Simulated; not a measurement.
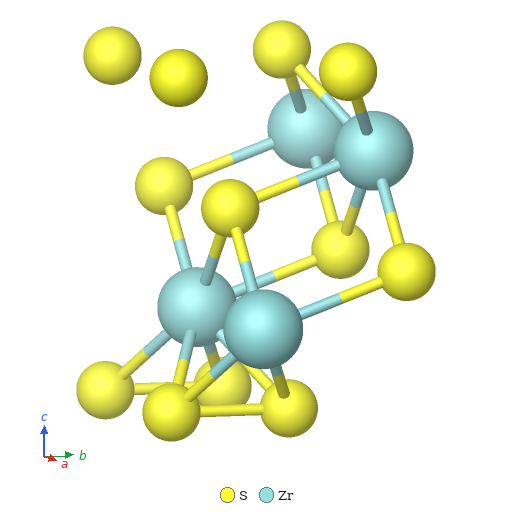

System: ZrS₃ (a slab or sheet, periodic in two directions). The picture shows the slab (repeated in the plane, vacuum cut away).

Structure:
```yaml
crystal:
  lattice:
    - [3.61040, 0.00000, 0.00000]
    - [0.00000, 5.10080, 0.00000]
    - [0.00000, 0.00000, 37.86290]
  atoms:
    - { symbol: S, position: [0.25000, 0.63265, 0.42206] }
    - { symbol: S, position: [0.25000, 0.22357, 0.42211] }
    - { symbol: Zr, position: [0.75000, 0.42833, 0.46352] }
    - { symbol: S, position: [0.75000, 0.92834, 0.48702] }
    - { symbol: S, position: [0.25000, 0.42841, 0.51298] }
    - { symbol: Zr, position: [0.25000, 0.92842, 0.53648] }
    - { symbol: S, position: [0.75000, 0.13318, 0.57789] }
    - { symbol: S, position: [0.75000, 0.72410, 0.57794] }
```

Calculation: two copies of the given sheet stacked at its own cell, the upper one shifted in fractions of a and b and turned or not by 180 degrees, heights relaxed, the binding energy counts from two free sheets, negative where bound, plane waves with PAW datasets, Γ-centred k mesh. Level: PBE with D3(BJ), no spin polarisation.

wave cutoff 420 eV; k mesh 8×6×1; occupations Gaussian; smearing width 0.02 eV; boundary isolated.

Predict the binding energy of the bilayer in each stacking. The cases: shift (0, 0); shift (0.5, 0.5); shift (0.5, 0); shift (0, 0.5); turned, shift (0, 0); turned, shift (0.5, 0.5); turned, shift (0.5, 0); turned, shift (0, 0.5).

The lowest is turned, shift (0.5, 0), at −24.26 meV/Å²; the next, turned, shift (0.5, 0.5), is 0.88 meV/Å² higher.

```
                stacking  binding energy of the bilayer (meV/Å²)  distance between centres (Å)  gap on sampled points (eV)
            shift (0, 0)                                  -22.97                         8.936                       0.915
        shift (0.5, 0.5)                                  -16.88                         9.431                       0.964
          shift (0.5, 0)                                  -17.71                         9.365                       0.934
          shift (0, 0.5)                                  -22.03                         9.005                       0.944
    turned, shift (0, 0)                                  -18.59                         9.280                       0.995
turned, shift (0.5, 0.5)                                  -23.38                         8.914                       1.047
  turned, shift (0.5, 0)                                  -24.26                         8.861                       1.057
  turned, shift (0, 0.5)                                  -17.89                         9.350                       0.996
```

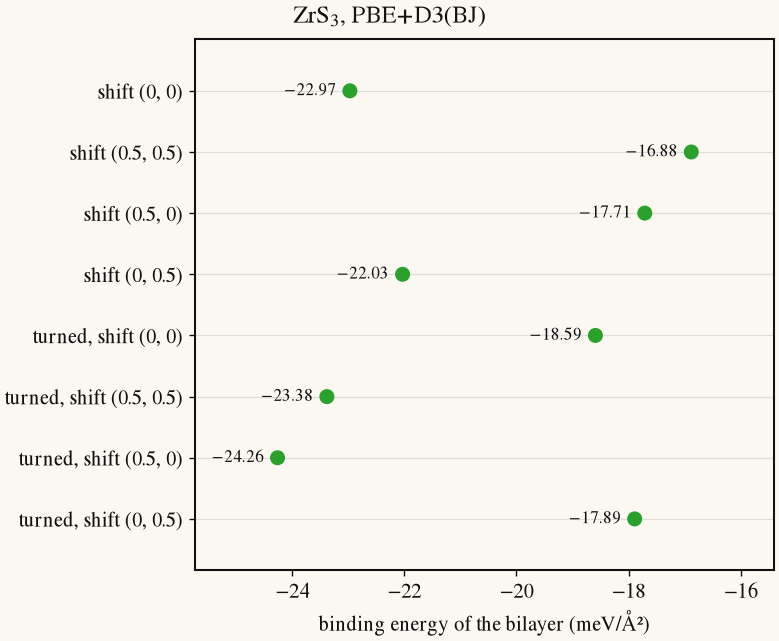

Limits of the calculation: symmetry narrowed by constraints; xc potential rough in thin density.

Wall-clock times: PBE+D3(BJ) cell relaxation (8 atoms), 1.7 min on 2 threads of Intel Xeon 6975P-C (Granite Rapids); PBE+D3(BJ) relaxation (8 runs, 16 atoms), 5.2 to 7.8 min each on 4 threads of Arm Neoverse V1. Launch command of the longest: `dft run input.yaml --threads 4 --pin off --max-ram 10240MiB --backend cpu --events-out ev --progress --plain --runs-dir out`. This isn't a like-for-like benchmark. The hosts were shared, so the times are rough. The program was a development build.
